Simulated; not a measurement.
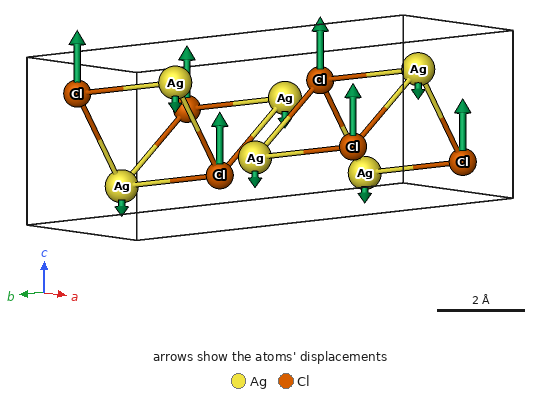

One vibrational mode of solid AgCl at the zone centre of a doubled cell. The green arrows are the displacements of the atoms (eigenvector over the root of the mass), of arbitrary overall length and sign. Style: ball-and-stick. Shown: the conventional cell, from a free direction. Lengths and directions refer to the drawn axes.

These are results of DFT PBE, scalar-relativistic, plane waves, PAW, not measurements. (plane-wave cutoff 420 eV; k-point mesh 10 × 10 × 4; occupations gaussian; smearing width 0.05 eV; no spin polarisation)

Frequencies are those without the non-analytic (LO–TO) term.

**Describe the mode and give its frequency.**

This is a non-degenerate mode at 124 cm⁻¹, level 12 of 19, counted from below (2 lower levels are imaginary, so the structure is unstable) (the three translations aside). The Cl sublattice moves against the Ag sublattice, along c; the kinetic energy is shared as Cl 75 %, Ag 25 %. It repeats in both halves of the doubled cell: it is a zone-centre mode of the crystal.

Cost: the PBE phonon run behind this took 6.2 min (wall time) on 2 threads of Arm Neoverse V2, with a peak memory of 1.4 GiB. Launch command: `dft run input.yaml --threads 2 --pin off --max-ram 5120MiB --backend cpu --events-out ev --progress --plain --runs-dir out`. The host was shared with other jobs. The program was a development build.
